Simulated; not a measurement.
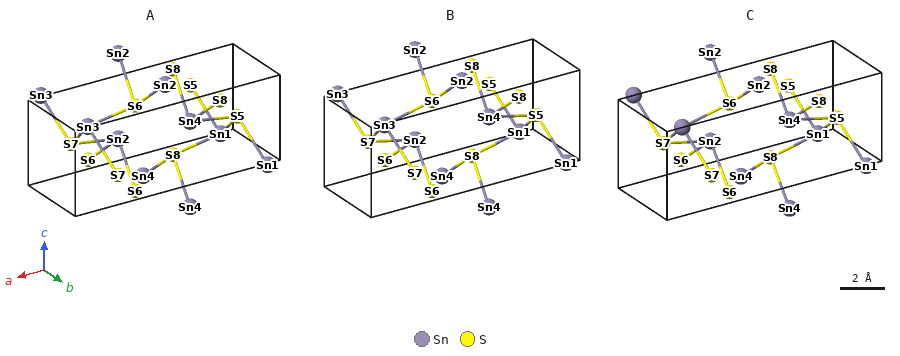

3 geometries from one relaxation of crystalline SnS (set up in Pnma), in shuffled order. The picture is a ball-and-stick view of the cell of the calculation, reduced to other axes, seen from a free direction. Lengths and directions refer to the drawn axes.

The start goes back to a measured structure.

Theory: DFT, PAW plane waves, r2SCAN. (plane-wave cutoff 500 eV; k-point mesh 7 × 6 × 3; occupations gaussian; smearing width 0.2956 eV; no spin polarisation; cell and atoms relaxed; force threshold 0.03 eV/Å; at most 80 steps)

**Put them in the order of the run, from the start to the converged end.**

A, C, B. They are steps 0, 1, 7, at +13.4 meV per atom, +9.1 meV per atom relative to the last. The largest moves relative to the cell, 0.097 Å, are those of Sn1, Sn2, Sn3 and Sn4. Sn3 goes in a general direction near −c. By element the largest moves are Sn 0.097 Å, S 0.048 Å. Cell: a 11.121 → 11.351 Å (+2.1 %), b 3.959 → 3.956 Å (−0.1 %), c 4.307 → 4.549 Å (+5.6 %). Volume +7.7 %. Among the contacts that change: Sn1–S5 2.668 → 2.643 Å, Sn1–S8 2.611 → 2.636 Å. Bond angles that change, for instance: S5–Sn4–S8 88.2° → 90.4°, Sn1–S8–Sn4 103.5° → 105.5°. The space group stays Pnma (No. 62). The energy falls by 13.4 meV per atom in 6 accepted moves (7 points after the start). The largest force component goes from 0.14 to 0.0093 eV/Å. The pressure goes from 1.90 to −0.01 GPa. The SCF was repeated once at an unchanged geometry on a basis and grid sized afresh for the cell, which shifted the energy by 0.2 meV per atom at most.

Run time: the run behind this (8 atoms in its input) took 3.6 min of wall time on 2 threads (processor not recorded). Launch command: `dft run input.yaml --threads 2 --pin off --max-ram 3584MiB --backend cpu --events-out ev --progress --plain --runs-dir out`. The program was a development build.
